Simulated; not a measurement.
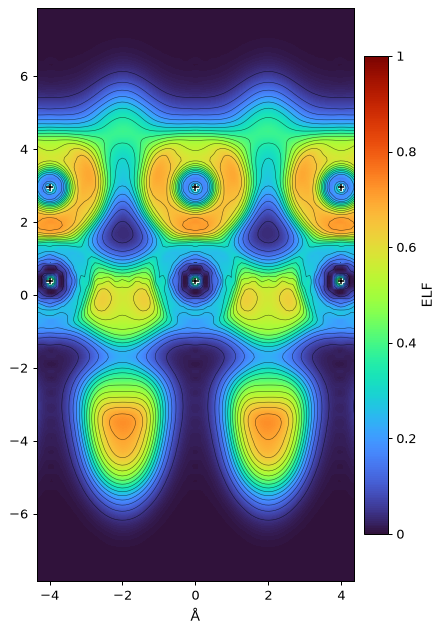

The ELF on a plane through atoms (crosses mark nuclei in the plane).

These are results of an electronic-structure code, DFT PBEsol, scalar-relativistic, plane waves, PAW, not measurements.

Candidates:
A. GaAs (slab), a = 4.00 Å, b = 4.00 Å, c = 24.35 Å, α = 90.00°, β = 90.00°, γ = 120.00°. Relaxed with some atoms held in place (force components of up to 0.6 eV/Å remain on those).
B. NbN, a = 4.38 Å, b = 4.38 Å, c = 4.38 Å, α = 90.00°, β = 90.00°, γ = 90.00°. Space group Fm-3m.
C. Ga3As3CO (slab), a = 4.00 Å, b = 4.00 Å, c = 27.50 Å, α = 90.00°, β = 90.00°, γ = 120.00°. Relaxed with some atoms held in place (force components of up to 0.5 eV/Å remain on those).

> Which system is this?

Candidate A: GaAs on the (100) plane of the calculation cell, a cut from vacuum to vacuum, which holds Ga and As. Ga–As (2.57 Å): the ELF is about 0.65 at the midpoint.

Cost: 3 timed runs behind this (inputs of 2 to 8 atoms) took 10 s to 2 min of wall time each, on 1 to 2 threads of AMD EPYC 7R13 (Zen 3) or Intel Xeon 6975P-C (Granite Rapids). The hosts were shared, and the program was a development build.
